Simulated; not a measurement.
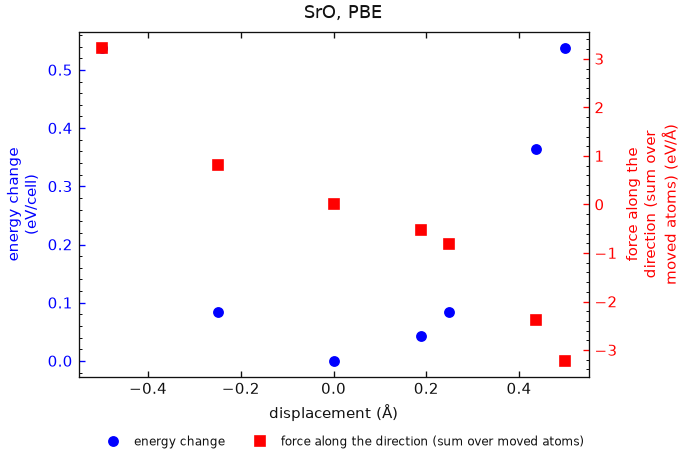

The plot gives the computed energy change and force along the direction (sum over moved atoms) against displacement for SrO, space group Fm-3m (No. 225).

The given structure:
```
CELL_PARAMETERS angstrom
0.00000 2.56980 2.56980
2.56980 0.00000 2.56980
2.56980 2.56980 0.00000
ATOMIC_POSITIONS crystal
Sr 0.00000 0.00000 0.00000
O 0.50000 0.50000 0.50000
```

Calculation: all atoms of one element of a crystal moved along a line, all else fixed, by plane-wave density functional theory with PAW datasets, free energies less that of the undisturbed cell; scalar-relativistic. Level: PBE, no spin polarisation.

```csv
setting,value
wave cutoff,420 eV
k mesh,8×8×8
occupations,Gaussian
smearing width,0.05 eV
k shift,"(0, 0, 0) (mesh steps)"
start,as given
moved element,Sr
direction,"(0, 0, -1) (Cartesian unit vector)"
```

The points at displacement −0.375, −0.125, 0.25 and 0.5 follow from computed ones by symmetry.

The points at displacement −0.3750 Å, −0.1250 Å, 0.0625 Å, 0.1250 Å, 0.3125 Å and 0.3750 Å are left out of the plot. What values does the calculation give there?

```
displacement (Å)  energy change (eV/cell)  force along the direction (sum over moved atoms) (eV/Å)
         -0.3750                   0.2369                                                     1.71
         -0.1250                   0.0180                                                     0.30
          0.0625                   0.0043                                                    -0.14
          0.1250                   0.0180                                                    -0.30
          0.3125                   0.1467                                                    -1.20
          0.3750                   0.2369                                                    -1.71
```

Keep in mind: reference crystal is not relaxed.

Timing: 9 of the runs behind this (PBE single point; inputs of 2 atoms) needed 0.99 to 3.4 s of wall time each (median 2.5 s), on one thread of Arm Neoverse V1. Launch command: `dft run input.yaml --threads 1 --pin off --max-ram 2560MiB --backend cpu --events-out ev --progress --plain --runs-dir out`. The hosts were shared, so the times are rough. The program was a development build.
